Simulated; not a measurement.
Input of the run:

```
crystal:
  lattice:
    - [5.4703454814, 0.0, 0.0]
    - [-2.7351727407, 6.1160321784, 0.0]
    - [0.0, 0.0, 27.2320643569]
  atoms:
    - { symbol: P, position: [0.1, 0.7, 0.27541063] }
    - { symbol: Al, position: [0.7, 0.4, 0.297869567] }
    - { symbol: P, position: [0.8, 0.1, 0.320328504] }
    - { symbol: Al, position: [0.4, 0.8, 0.342787441] }
    - { symbol: P, position: [0.5, 0.5, 0.365246378] }
    - { symbol: Al, position: [0.1, 0.2, 0.387705315] }
    - { symbol: P, position: [0.2, 0.9, 0.410164252] }
    - { symbol: Al, position: [0.8, 0.6, 0.432623189] }
    - { symbol: P, position: [0.9, 0.3, 0.455082126] }
    - { symbol: Al, position: [0.5, 0.0, 0.477541063] }
    - { symbol: P, position: [0.6, 0.7, 0.5] }
    - { symbol: Al, position: [0.2, 0.4, 0.522458937] }
    - { symbol: P, position: [0.3, 0.1, 0.544917874] }
    - { symbol: Al, position: [0.9, 0.8, 0.567376811] }
    - { symbol: P, position: [0.0, 0.5, 0.589835748] }
    - { symbol: Al, position: [0.6, 0.2, 0.612294685] }
    - { symbol: P, position: [0.7, 0.9, 0.634753622] }
    - { symbol: Al, position: [0.3, 0.6, 0.657212559] }
    - { symbol: P, position: [0.4, 0.3, 0.679671496] }
    - { symbol: Al, position: [0.0, 0.0, 0.702130433] }
    - { symbol: P, position: [0.1, 0.7, 0.72458937] }
basis:
  ecutwfc: 420
kpoints:
  mp_grid: { grid: [6, 5, 1] }
hamiltonian:
  xc: pbesol
scf:
  occupations: { method: gaussian, width: 0.05 }
output:
  forces: true
  stress: true
  eigenvalues: true
  write_density: true
  write_potential: true
  elf: true
  volumetric_format: npy
efield:
  axis: 3
  dipole_correction: true
  ramp_width: 0.04
```

Run as:
```bash
dft run input.yaml --threads 2 --pin off --max-ram 5120MiB --backend cpu --events-out ev --progress --plain --runs-dir out
```

What does the potential across the slab give for the work function?

The work function is 5.24 eV, the same on both faces. The two vacuum levels agree, so the slab has no net dipole along its normal. The outermost atoms are 12.2 Å apart, which leaves 15.0 Å of vacuum in a cell 27.2 Å high.

The atoms aren't at rest in this cell (largest force 2.0 eV/Å), so the relaxed material can differ.

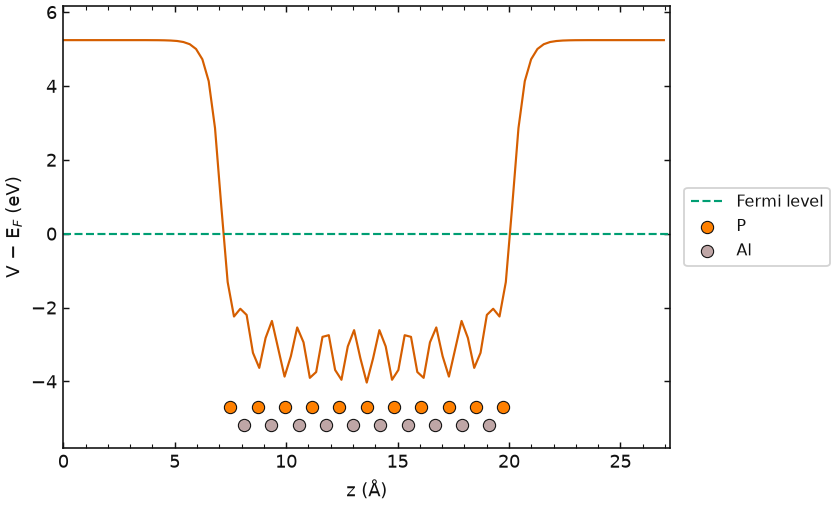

Plane-averaged electrostatic potential energy of an electron across the slab; circles at the bottom mark the heights of the atoms.

Timing: the PBEsol single point behind this (21 atoms in its input) took 42 s on 2 threads of Intel Xeon 6975P-C (Granite Rapids), with a peak memory of 1.5 GiB. The host was shared, and the program was a development build.
